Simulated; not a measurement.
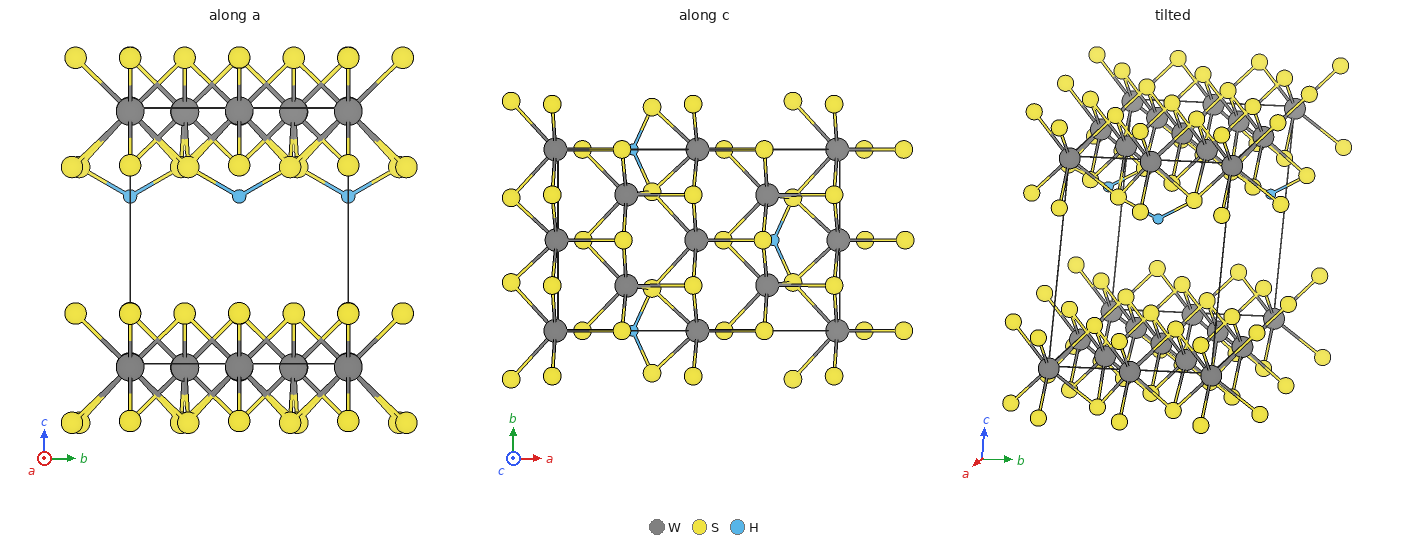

View along the a axis, along the c axis and slightly off an axis, drawn as a ball-and-stick model. The parallelepiped is the conventional unit cell. A few atoms beyond the faces are included. Cell: a = 11.043 Å, b = 6.375 Å, c = 8.332 Å, α = 90.00°, β = 116.22°, γ = 90.00°.

The material is HW4S8. The structure has Cm (No. 8) symmetry and a base-centred monoclinic lattice. One cell contains 2 H, 8 W, 16 S, 26 atoms in all. About every W there are six S in a trigonal prismatic arrangement at about 2.4 to 2.5 Å. The H atoms are each bonded to two S in a bent arrangement at about 1.8 Å. Some metal-metal contacts may not be counted. Counting contacts within bonding distance, the coordination numbers are S 3 to 4 (mean 3.2). Some metal-metal contacts may not be counted. The contacts within bonding distance build HW4S8 layers parallel to (001).

The initial geometry was a structure listed in the Materials Project, repeated into a supercell with a point defect put in. The atoms were relaxed in a fixed cell with the program, DFT PBE, scalar-relativistic, plane waves, PAW.

Run time: the PBE relaxation behind this (13 atoms in its input) needed 5.8 min of wall time on 4 threads of Intel Xeon at 2.5 GHz (Skylake/Cascade Lake), with a peak memory of 0.92 GiB. The host was shared, and the program was a development build.
